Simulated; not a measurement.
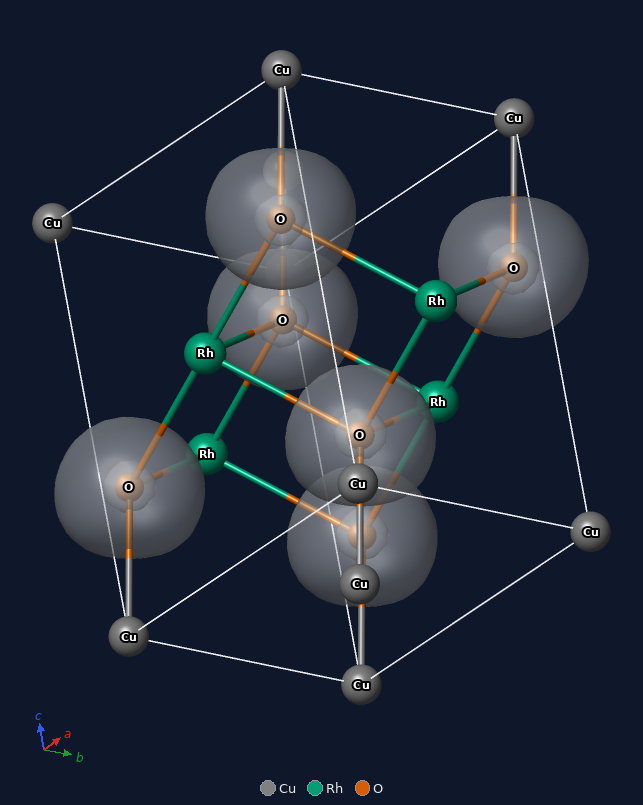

*CuRhO₂. Isosurface of the electron localisation function at 0.6 (grey), seen at an oblique angle. Only the valence region is drawn (cores and ρ < 0.01 e/Å³ removed). Sticks mark near contacts.*

Space group C2/m; a cell that goes back to a database of computed crystals (as listed there, or changed since), not necessarily the ambient phase; started from the database structure prototype, which need not be the ambient phase; changed on purpose from its base cell (uniaxial x strain -2.1%); computed pressure about 9 GPa in this cell; computed without spin polarisation.

The calculation used DFT, PBE, plane waves, PAW.

Core electrons are frozen (PAW), and the valence fields are smoothed inside the atomic spheres.

What do the ELF domains correspond to?

Answer. The ELF exceeds this value in four regions wrapped around O (the valence shell of each), counted in one cell of 8 atoms. Regions shared between cells count once. Along the contacts the grid gives the following. Cu–O (1.82 Å): the ELF peaks at about 0.85 in the valence shell of O, 0.6 Å from its nucleus, and is about 0.25 at the midpoint; no localised pair shows between them. Rh–O (2.04 Å): the ELF peaks at about 0.85 in the valence shell of O, 0.6 Å from its nucleus, and is about 0.15 at the midpoint.

Does the calculation give a band gap?

Answer. It is gapped, with a Kohn–Sham gap of 0.67 eV at the computed k-points, an upper bound to the gap of this method.

Time and hardware: the PBE single point behind this (4 atoms in its input) took 5.4 s on 4 threads of Arm Neoverse V2, with a peak memory of 0.52 GiB. The command was `dft run input.yaml --threads 4 --pin off --max-ram 4608MiB --backend cpu --events-out ev --progress --plain --runs-dir out`. The host was shared, so the time is rough. The program was a development build.
